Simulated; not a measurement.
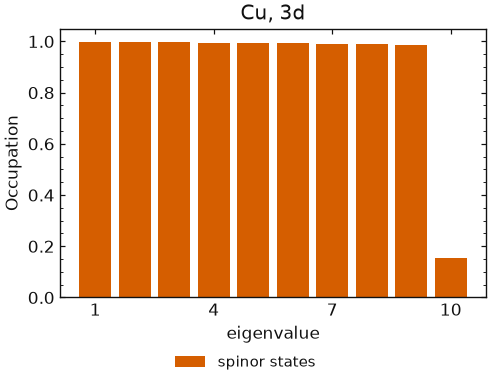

Eigenvalues of the local occupation matrix of the d shell (Löwdin-orthogonalised atomic projectors).

The material is CuF₂, space group P2_1/c, 6 atoms in the cell, CuF2 type; a = 3.31 Å, b = 4.57 Å, c = 5.36 Å, α = 90.00°, β = 121.11°, γ = 90.00°.

Method: DFT PBE+U, non-collinear, scalar-relativistic, plane waves, PAW, Ueff = 5 eV on Cu atom 1 d; Ueff = 5 eV on Cu atom 2 d, 7×4×4 k mesh, 420 eV cutoff, Gaussian smearing of 0.05 eV.

What configuration do these occupations show?

Counting eigenvalues over 0.6 as filled, Cu has 9 filled d states (d⁹); the eigenvalues sum to 9.1. The small eigenvalues come from mixing with neighbours' orbitals.

The run is magnetic, with a net spin moment of 1.9 μB a cell, so time reversal doesn't pair the spinor levels. Start of the run: canted directions held. Such runs often end in metastable states, so this need not be the lowest one. Moments were held by a constraint, so this isn't a free state. The cell is at 6 GPa in this functional.

The run behind this (6 atoms in its input) took 37 s on 4 threads of AMD EPYC 9R45 (Zen 5), with a peak memory of 0.99 GiB. The command was `dft run input.yaml --threads 4 --pin off --max-ram 6144MiB --backend cpu --events-out ev --progress --plain --runs-dir out`. The host was shared, so the time is rough. The program was a development build.
